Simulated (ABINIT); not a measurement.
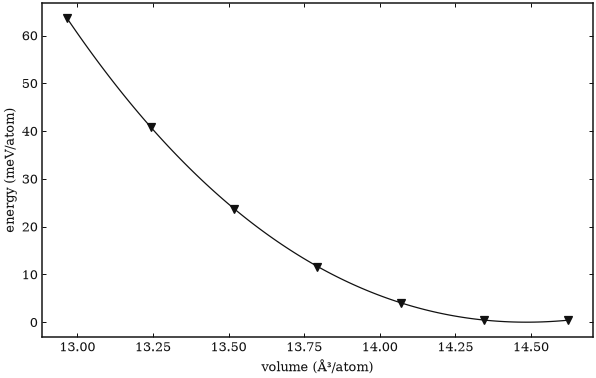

The plot gives the computed energy against volume for Cu₃N, space group Pm-3m (No. 221).

The given structure:
```
Cu N
1.0
     3.80700    0.00000    0.00000
     0.00000    3.80700    0.00000
     0.00000    0.00000    3.80700
Cu N
3 1
Cartesian
  0.0000 0.0000 1.9035
  0.0000 1.9035 0.0000
  1.9035 0.0000 0.0000
  0.0000 0.0000 0.0000
```

Computed with ABINIT 10.8.3: plane-wave DFT, no spin polarisation; energies at scaled volumes of the given cell, shape and fractions fixed, counted from the fit's minimum, third-order Birch-Murnaghan fit. Level: RPBE.

- k mesh: 7×7×7
- occupations: Fermi–Dirac
- smearing width: 0.05 eV
- potentials: unnamed-code PAW PBE default generated set, frozen core
- wave cutoff: 517 eV
- program settings: ecut fine grid 1034.03 eV

From this curve and the settings, what does the calculation give for the pressure at the same points?

The pressure falls from 14.88 GPa at volume 12.97 Å³/atom to −0.99 GPa at 14.62 Å³/atom, and changes sign near 14.48 Å³/atom.

```
volume (Å³/atom)  pressure (GPa)
           12.97           14.88
           13.24           11.46
           13.52            8.39
           13.79            5.64
           14.07            3.18
           14.35            0.98
           14.62           -0.99
```

Note: paw spheres overlap; pressures at fixed basis lie under the slope of the energies.

Timing: the RPBE equation of state behind this (4 atoms in its input) took 9.2 min of wall time on one thread of Arm Neoverse V1. Launch command: `abinit run.abi > log 2>&1`. The host was shared, so the time is rough.
